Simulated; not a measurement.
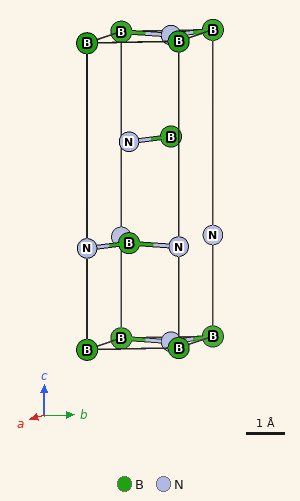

Phonons of a crystal of BN relaxed at 12 GPa, space group R3m (No. 160), at the zone centre. The picture is a ball-and-stick view of the conventional cell (3 times the calculation's cell), seen slightly off an axis. Lengths and directions refer to the drawn axes.

Theory: DFT LDA, scalar-relativistic, plane waves, PAW. (plane-wave cutoff 420 eV; k-point mesh 12 × 12 × 12; occupations fixed; target pressure 12 GPa; no spin polarisation)

Frequencies are those without the non-analytic (LO–TO) term.

Q: Which optical modes does it have, at what frequencies, and is it stable there?

A: The calculation's cell holds 2 atoms, so there are 3 optical modes, in 2 levels. The optical modes span A₁ + E. No level is unstable.

```json
{"level": "1", "symmetry": "A₁", "frequency (cm⁻¹)": "688", "activity": "infrared- and Raman-active"}
{"level": "2", "symmetry": "E", "frequency (cm⁻¹)": "1432", "activity": "infrared- and Raman-active"}
```

The displacement patterns (one member of each degenerate set):

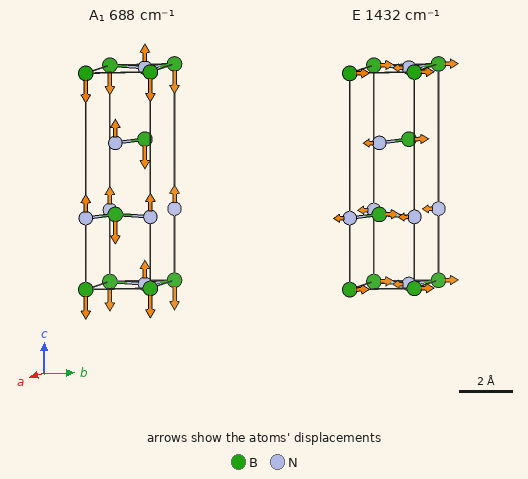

Time and hardware: the LDA phonon run behind this took 83 s of wall time on one thread of AMD EPYC 7R43 (Zen 3), with a peak memory of 0.65 GiB. Command: `dft run input.yaml --threads 1 --pin off --max-ram 3072MiB --backend cpu --events-out ev --progress --plain --runs-dir out`. The host was shared, and the program was a development build.
